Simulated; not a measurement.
# Run report: NaHg$_{2}$, band-structure calculation (part 2 of 2)

NaHg$_{2}$ (P6/mmm, 3 atoms in the cell); DFT, PBEsol, PAW with the program's default frozen-core files, scalar-relativistic, no spin polarisation; cutoff 420 eV, 8×8×10 k-mesh, Fermi–Dirac smearing of 0.05 eV. The structure derives from an entry of the Crystallography Open Database. It belongs to a series of runs on one base structure; here: PAW files in place of LAPW.

Geometry of the input (Å; fractional positions):
```
5.0290  0.0000  0.0000
-2.5145  4.3552  0.0000
0.0000  0.0000  3.2304
Na 0.0000  0.0000  0.0000
Hg 0.3333  0.6667  0.5000
Hg 0.6667  0.3333  0.5000
```

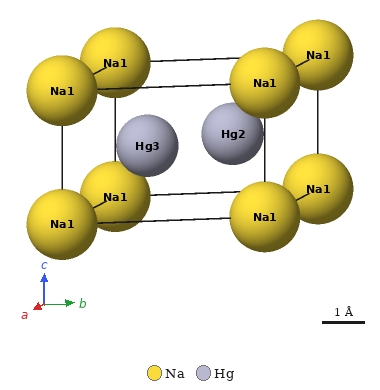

The structure (spheres-only view of the cell of the calculation, seen slightly off an axis; atoms are numbered from 1 in the order of the input). An atom can appear more than once, as a periodic image.

File dos.tsv, continued:
```
-6.000000	4.249173e0	4.411090e1
-5.800000	8.616250e-1	4.464318e1
-5.600000	9.323294e-1	4.480825e1
-5.400000	8.463266e-1	4.499366e1
-5.200000	5.958477e-1	4.513788e1
-5.000000	5.360614e-1	4.524394e1
-4.800000	6.828060e-1	4.536356e1
-4.600000	8.533949e-1	4.552136e1
-4.400000	8.447243e-1	4.569127e1
-4.200000	8.489802e-1	4.586131e1
-4.000000	8.609502e-1	4.603144e1
-3.800000	8.502214e-1	4.620426e1
-3.600000	8.107622e-1	4.637071e1
-3.400000	7.407136e-1	4.652654e1
-3.200000	6.688889e-1	4.666720e1
-3.000000	5.911107e-1	4.679394e1
-2.800000	5.057578e-1	4.690208e1
-2.600000	4.898800e-1	4.700068e1
-2.400000	5.178822e-1	4.710052e1
-2.200000	6.220349e-1	4.721301e1
-2.000000	6.641168e-1	4.734382e1
-1.800000	6.566634e-1	4.747598e1
-1.600000	7.126747e-1	4.761081e1
-1.400000	8.072956e-1	4.776343e1
-1.200000	7.768849e-1	4.792543e1
-1.000000	7.557705e-1	4.807633e1
-0.800000	8.050152e-1	4.823082e1
-0.600000	8.830089e-1	4.840036e1
-0.400000	9.665678e-1	4.858402e1
-0.200000	1.080593e0	4.878796e1
0.000000	1.201271e0	4.902077e1
0.200000	1.053400e0	4.924939e1
0.400000	8.980554e-1	4.944415e1
0.600000	7.730189e-1	4.960903e1
0.800000	7.225189e-1	4.975728e1
1.000000	7.742291e-1	4.990446e1
1.200000	8.301958e-1	5.006403e1
1.400000	9.327604e-1	5.024388e1
1.600000	9.439808e-1	5.042747e1
1.800000	1.219905e0	5.063834e1
2.000000	1.485726e0	5.091328e1
2.200000	1.499414e0	5.122003e1
2.400000	1.415698e0	5.150843e1
2.600000	1.185851e0	5.177355e1
2.800000	1.024732e0	5.199371e1
3.000000	8.821783e-1	5.218187e1
3.200000	8.809295e-1	5.235543e1
3.400000	1.029139e0	5.253894e1
3.600000	1.237486e0	5.277443e1
3.800000	1.066580e0	5.301261e1
4.000000	8.952257e-1	5.319890e1
4.200000	9.934238e-1	5.338639e1
4.400000	1.119618e0	5.359866e1
4.600000	1.458317e0	5.385129e1
4.800000	1.603317e0	5.416158e1
5.000000	1.540645e0	5.448444e1
5.200000	1.463829e0	5.478561e1
5.400000	1.063655e0	5.502913e1
5.600000	1.312100e0	5.526702e1
5.800000	1.402865e0	5.553097e1
6.000000	1.695348e0	5.585535e1
6.200000	1.557450e0	5.617873e1
6.400000	1.442834e0	5.647830e1
6.600000	1.400869e0	5.676174e1
6.800000	1.692831e0	5.705325e1
7.000000	1.871059e0	5.742731e1
7.200000	1.892263e0	5.780466e1
7.400000	1.785404e0	5.817357e1
7.600000	1.706285e0	5.852382e1
7.800000	1.424610e0	5.884118e1
8.000000	1.065631e0	5.909107e1
```

File rho_z.tsv:
```
# z_ang	rho[e/angstrom^3]
# format = dft-planar-average/11
# lattice	5.028999240	0.000000000	0.000000000
# lattice	-2.514499620	4.355241097	0.000000000
# lattice	0.000000000	0.000000000	3.230400000
# sites	3
# site	11	0.000000000	0.000000000	0.000000000
# site	80	0.000000000	2.903494065	1.615200000
# site	80	2.514499620	1.451747032	1.615200000
0.000000	5.732104e-1
0.134600	5.247442e-1
0.269200	4.045088e-1
0.403800	2.759687e-1
0.538400	2.039192e-1
0.673000	2.126371e-1
0.807600	3.016699e-1
0.942200	4.790706e-1
1.076800	7.414953e-1
1.211400	1.057536e0
1.346000	1.370256e0
1.480600	1.605295e0
1.615200	1.693594e0
1.749800	1.605295e0
1.884400	1.370256e0
2.019000	1.057536e0
2.153600	7.414953e-1
2.288200	4.790706e-1
2.422800	3.016699e-1
2.557400	2.126371e-1
2.692000	2.039192e-1
2.826600	2.759687e-1
2.961200	4.045088e-1
3.095800	5.247442e-1
```

File v_z.tsv:
```
# z_ang	v_es[eV]	v_tot[eV]
# format = dft-planar-average/11
# xc	pbesol
# density_cutoff_ev	1680
# datasets	Na=:simpson_from_first_knot:soft:shift=-749619	Hg=:simpson_from_first_knot:soft:shift=-1128775
# lattice	5.028999240	0.000000000	0.000000000
# lattice	-2.514499620	4.355241097	0.000000000
# lattice	0.000000000	0.000000000	3.230400000
# sites	3
# site	11	0.000000000	0.000000000	0.000000000
# site	80	0.000000000	2.903494065	1.615200000
# site	80	2.514499620	1.451747032	1.615200000
0.000000	9.153639e0	1.127455e0
0.134600	9.324068e0	1.351956e0
0.269200	9.758369e0	1.791289e0
0.403800	1.022224e1	2.099849e0
0.538400	1.038135e1	1.969457e0
0.673000	9.809908e0	9.596868e-1
0.807600	8.316504e0	-1.125367e0
0.942200	6.263929e0	-3.900435e0
1.076800	4.196173e0	-6.738043e0
1.211400	2.491094e0	-9.191561e0
1.346000	1.295815e0	-1.098878e1
1.480600	6.099928e-1	-1.203849e1
1.615200	3.887051e-1	-1.238627e1
1.749800	6.099928e-1	-1.203849e1
1.884400	1.295815e0	-1.098878e1
2.019000	2.491094e0	-9.191561e0
2.153600	4.196173e0	-6.738043e0
2.288200	6.263929e0	-3.900435e0
2.422800	8.316504e0	-1.125367e0
2.557400	9.809908e0	9.596868e-1
2.692000	1.038135e1	1.969457e0
2.826600	1.022224e1	2.099849e0
2.961200	9.758369e0	1.791289e0
3.095800	9.324068e0	1.351956e0
```

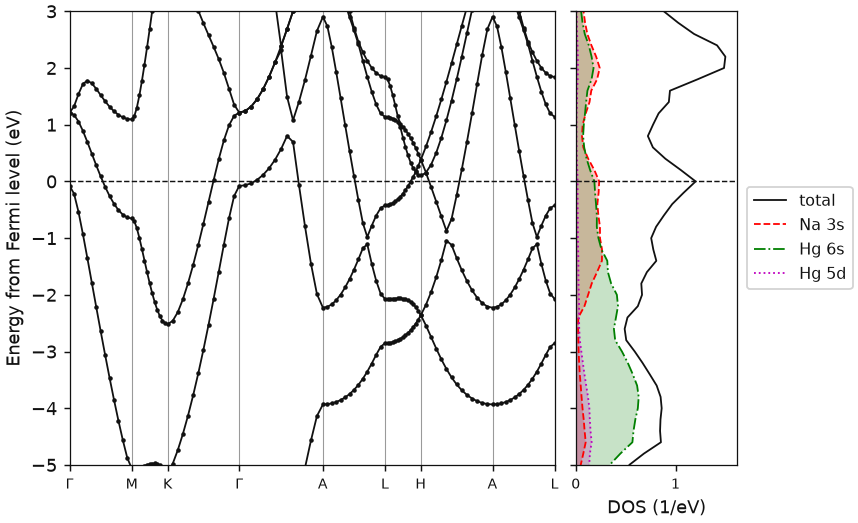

Band structure along Γ–M–K–Γ–A–L–H–A–L and density of states (projected on Löwdin-orthogonalised atomic shells), with energies from the Fermi level. Bands cross the Fermi level: a metal at this level of theory.

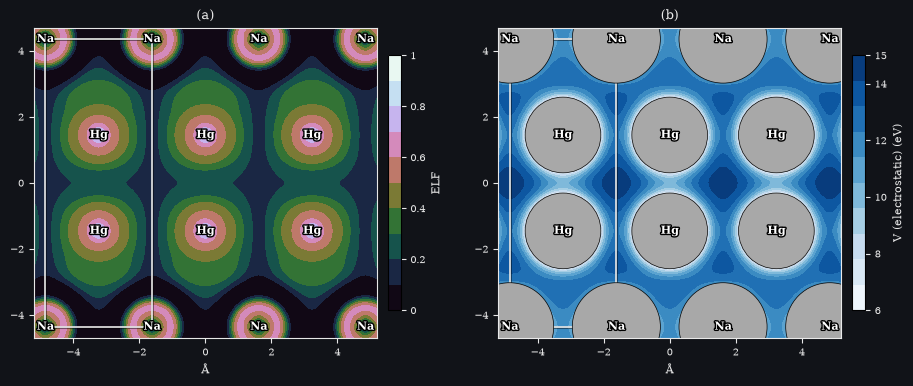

(a) ELF; (b) electrostatic potential (local pseudopotential plus Hartree) felt by an electron on the (110) plane of the conventional cell. Grey discs, where drawn, cover atomic cores. Hg–Hg (2.90 Å): the ELF is about 0.25 at the midpoint (no localised pair between them). Na–Na (3.23 Å): the ELF is about 0.05 at the midpoint (no localised pair between them). Na–Hg (3.32 Å): the ELF is about 0.25 at the midpoint (no shared electron pair). The strong features right at Na and Hg lie inside the PAW spheres (semicore, d or f shells) and say nothing about bonding. Outside the cores the potential energy rises away from the atoms and is highest about 2.2 Å from the nearest atoms; outside the discs it spans about 8 eV, and its zero is arbitrary. The fields are those of the smooth PAW valence density.

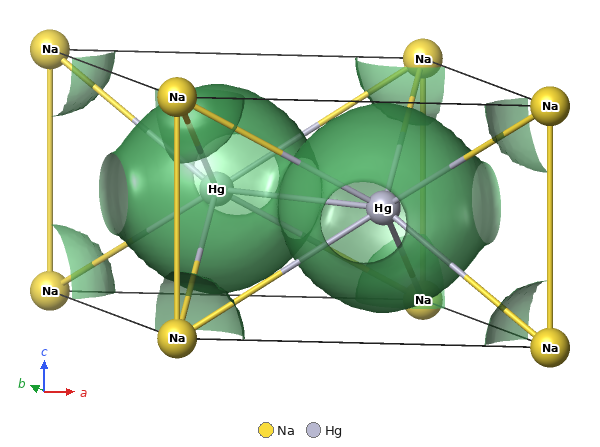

Isosurface of the valence charge density (pseudo) at 0.2 e/Å³ (green), seen slightly off an axis. Sticks mark near contacts. The outline is the cell set on symmetry axes. At this value the density is joined into sheets; it holds about 90 % of the electrons treated as valence (semicore included). It is pinched off along the Na–Na (3.23 Å) and Na–Hg (3.32 Å) contacts. On the grid the lowest density along these lines, outside the cores, is 0.28 e/Å³ (Hg–Hg, 2.90 Å), 0.03 e/Å³ (Na–Na, 3.23 Å) and 0.05 e/Å³ (Na–Hg, 3.32 Å).

Summary:

- outcome: converged
- space group (tolerance 0.01 Å): P6/mmm (191)
- electrons treated: 49
- free energy: −28812.6893 eV
- Fermi energy: 11.135 eV
- pressure: −0.14 GPa
- field gradient V_zz (10²¹ V/m²): Na 0.49, Hg 12.83, Hg 12.83
- electronic character: metal
- largest force (length of the vector): under 0.001 eV/Å
- wall time: 25 s
- peak memory: 0.45 GiB

Remarks:

The program warns: the field gradients leave out spin–orbit coupling. Spin–orbit coupling is left out, which matters for Hg.

Hardware: one thread of Arm Neoverse V1. The host was shared with other jobs. The program was a development build.
